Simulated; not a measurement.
System: Sn3S3Cl (slab).

```cif
data_structure
_symmetry_space_group_name_H-M 'P 1'
_symmetry_Int_Tables_number 1
_cell_length_a 4.0584
_cell_length_b 4.0584
_cell_length_c 24.7394
_cell_angle_alpha 90.000
_cell_angle_beta 90.000
_cell_angle_gamma 90.000
_cell_volume 407.47
loop_
_atom_site_label
_atom_site_type_symbol
_atom_site_fract_x
_atom_site_fract_y
_atom_site_fract_z
_atom_site_occupancy
Sn1 Sn 0.00000 0.00000 0.34358 1
S1 S 0.50000 0.50000 0.34358 1
Sn2 Sn 0.50000 0.50000 0.45634 1
S2 S 0.00000 0.00000 0.45073 1
Sn3 Sn 0.00000 0.00000 0.57939 1
S3 S 0.50000 0.50000 0.56742 1
Cl1 Cl 0.00000 0.00000 0.67411 1
```

The program warned that a starting moment wasn't kept; spin-polarised, but the moments vanished.

These are results of DFT PBEsol, scalar-relativistic, plane waves, PAW, not measurements.

### What can the converged valence pseudo-density and electron localisation function tell about the bonding?

Sn–Cl (2.34 Å): ρ is about 0.61 e/Å³ halfway; the ELF peaks at about 0.80 in the valence shell of Cl, 0.8 Å from its nucleus, and is about 0.45 at the midpoint.
Sn–S (2.65 Å): the density is about 0.38 e/Å³ at the midpoint; the ELF peaks at about 0.85 in the valence shell of S, 0.9 Å from its nucleus, and is about 0.50 at the midpoint.
Sn–S (2.75 Å): ρ is about 0.33 e/Å³ halfway; the ELF peaks at about 0.90 in the valence shell of S, 0.9 Å from its nucleus, and drops to about 0.30 between the two atoms.
Sn–S (2.79 Å): ρ at the midpoint is about 0.3 e/Å³; the ELF peaks at about 0.85 in the valence shell of S, 0.8 Å from its nucleus, and drops to about 0.30 between the two atoms.

### Does the calculation give a band gap?

It has no gap at the Fermi level at this level of theory.

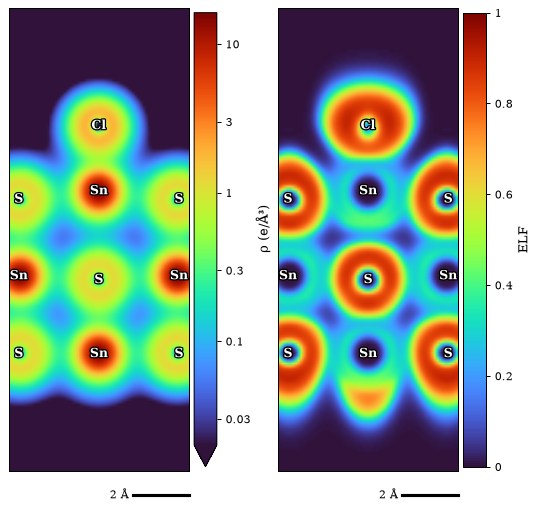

Computed valence pseudo-density and electron localisation function on the (11̄0) plane of the calculation cell, a cut from vacuum to vacuum, in this order. 

The density is the valence pseudo-density of a PAW calculation; it isn't the true density close to the nuclei.

Time and hardware: the PBEsol relaxation behind this (7 atoms in its input) took 2 min of wall time on 2 threads of Arm Neoverse V2, with a peak memory of 0.77 GiB. Launch command: `dft run input.yaml --threads 2 --pin off --max-ram 5120MiB --backend cpu --events-out ev --progress --plain --runs-dir out`. The host was shared, and the program was a development build.
